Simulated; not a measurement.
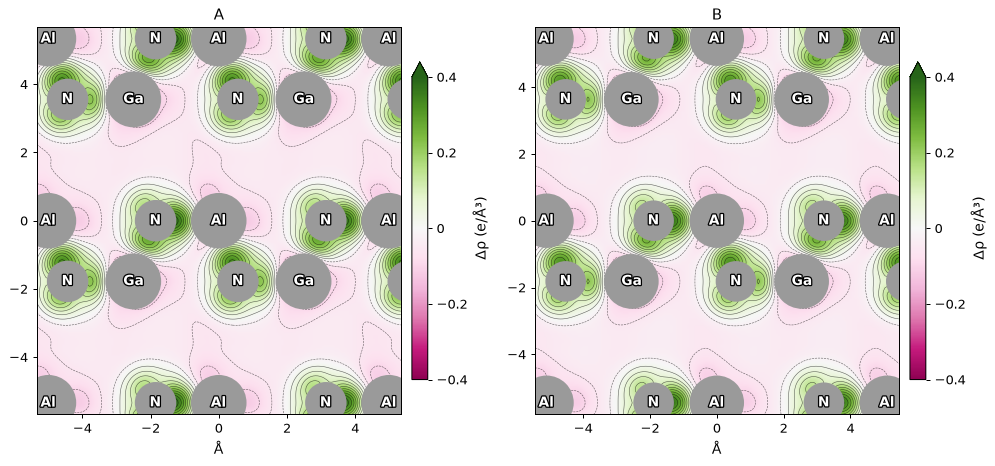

AlGaN2: deformation density on the (110) plane of the conventional cell at two volumes, with the same fractional coordinates and one colour scale. Grey discs cover the cores. Panel A has 94 % of the volume of panel B.

Space group P3m1. The cell comes from a database of computed structures, not from a measurement.

Theory: DFT r2SCAN, scalar-relativistic, plane waves, PAW.

What changes between the database cell and the scaled one?

The pressure is 0 GPa in B and 14 GPa in A.
- Bader charges in B: Al +2.48, Ga +1.65 and N −2.27 to −1.86 e; in A: Al +2.49, Ga +1.67 and N −2.28 to −1.88 e.
- The rearranged charge is 0.35 e an atom in B and 0.35 e in A.

Run times: 47 s (base cell) and 48 s (scaled cell), on 2 threads of Arm Neoverse N1, with other jobs on the host.
